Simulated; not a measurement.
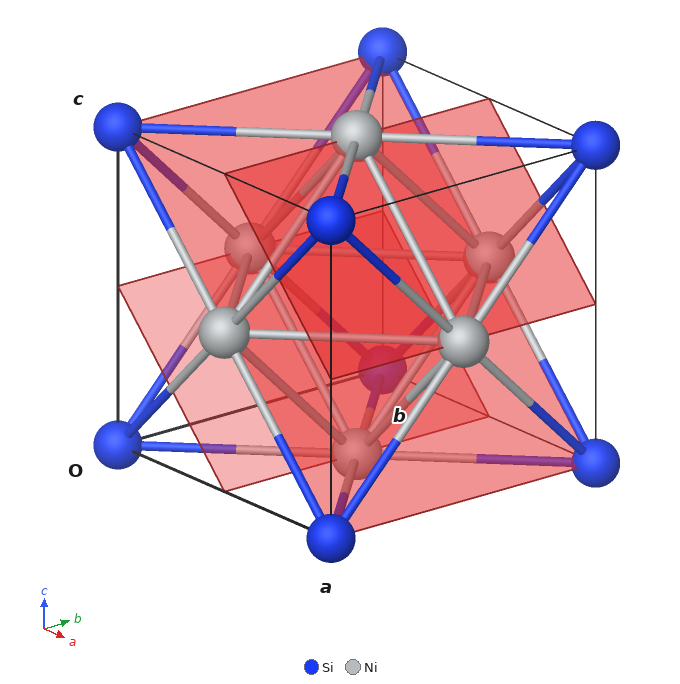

Crystal: SiNi3, coordinates from a relaxation with the program, DFT PBE, scalar-relativistic, plane waves, PAW. Every member of one family of equally spaced planes, hx + ky + lz = a whole number, that cuts the unit cell is shaded (one member passes through the origin O, touching the cell only at an edge or corner). All values are computed from the atomic coordinates in the standard setting (tolerance 0.002 Å).

a = 3.506 Å, b = 3.506 Å, c = 3.506 Å, α = 90.00°, β = 90.00°, γ = 90.00°.

Question: Which (hkl) family is drawn?

Answer: (2 0 2); the opposite sign names the same planes. The member next to the origin meets the axes a at 1/2, b never, c at 1/2.

Question: What is the spacing?

Answer: d = 1.240 Å.

Question: Which atoms of the cell lie in these planes (within 0.03 Å)?

Answer: The Si atom, all 3 Ni.

Question: The space group is Pm-3m, No. 221. How many reflections hkl are equivalent to this one (itself included), and does it occur?

Answer: 12 reflections are equivalent in the Laue class m-3m. The space group allows the reflection.

Time and hardware: a run of the PBE cell relaxation behind this (4 atoms in its input) took 18 s of wall time on one thread of Intel Xeon Platinum 8581C (Emerald Rapids), with a peak memory of 0.46 GiB. The host was shared with other jobs. The program was a development build.
